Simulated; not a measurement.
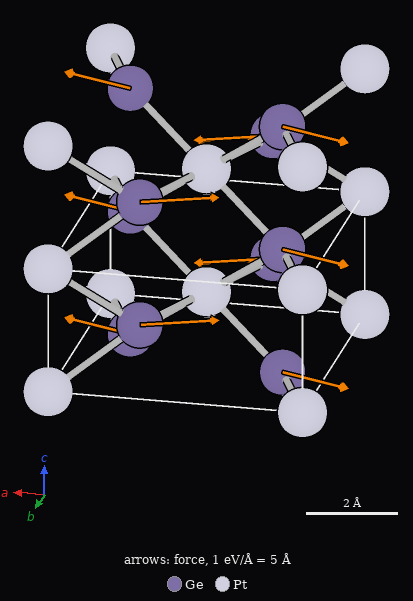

Starting geometry of crystalline Ge2Pt (set up in Pnnm) with the computed forces as orange arrows. Style: ball-and-stick. Shown: the cell of the calculation, repeated 1 × 1 × 2 with one cell outlined, from a free direction.

Case: relaxed kmesh: [2, 2, 4] Gamma-centred.

Level of theory: DFT PBE, scalar-relativistic, plane waves, PAW. Settings: plane-wave cutoff 420 eV; k-point mesh 2 × 2 × 4; occupations gaussian; smearing width 0.1 eV; no spin polarisation; cell and atoms relaxed; force threshold 0.01 eV/Å; at most 60 steps.

### What follows when this structure is relaxed?

It isn't relaxed: the largest force vector, on Ge atoms, is 0.37 eV/Å. Measured relative to the changing cell, the final displacements run against the starting forces (cosine between the two patterns −0.99). The largest moves relative to the cell, 0.24 Å, are those of Ge atoms. Pt stays in place. The drawn cell changes as follows: a 5.779 → 5.322 Å (−7.9 %), b 6.197 → 5.719 Å (−7.7 %), c 2.914 → 3.829 Å (+31.4 %); the volume changes by +11.7 %. Among the contacts that change: Ge–Ge 2.502 → 2.530 Å, Ge–Pt 2.522 → 2.535 Å. Among the angles between lasting bonds that change: Pt–Ge–Pt 70.6° → 98.1°, Ge–Pt–Ge 70.6° → 98.1°, Ge–Pt–Ge 109.4° → 81.9°. The space group stays Pnnm (No. 58). After 18 accepted moves (24 points after the start) the energy has fallen by 126 meV per atom. Largest force component: 0.34 eV/Å at the start, 0.0044 eV/Å at the end. Pressure: 5.68 GPa at the start and −0.01 GPa at the end. The line search rejected the trial steps at points 5, 13, 16 of the run, counted from 0. The SCF was repeated 3 times at an unchanged geometry on a basis and grid sized afresh for the cell, which shifted the energy by 12.0 meV per atom at most.

Limits of the set-up: the k-point mesh may be coarse for a cell with partly filled bands.

The PBE cell relaxation behind this (6 atoms in its input) needed 90 s of wall time on one thread of Intel Xeon 6975P-C (Granite Rapids), with a peak memory of 0.47 GiB. Launch command: `dft run input.yaml --threads 1 --pin off --max-ram 2560MiB --backend cpu --events-out ev --progress --plain --runs-dir out`. The host was shared, so the time is rough. The program was a development build.
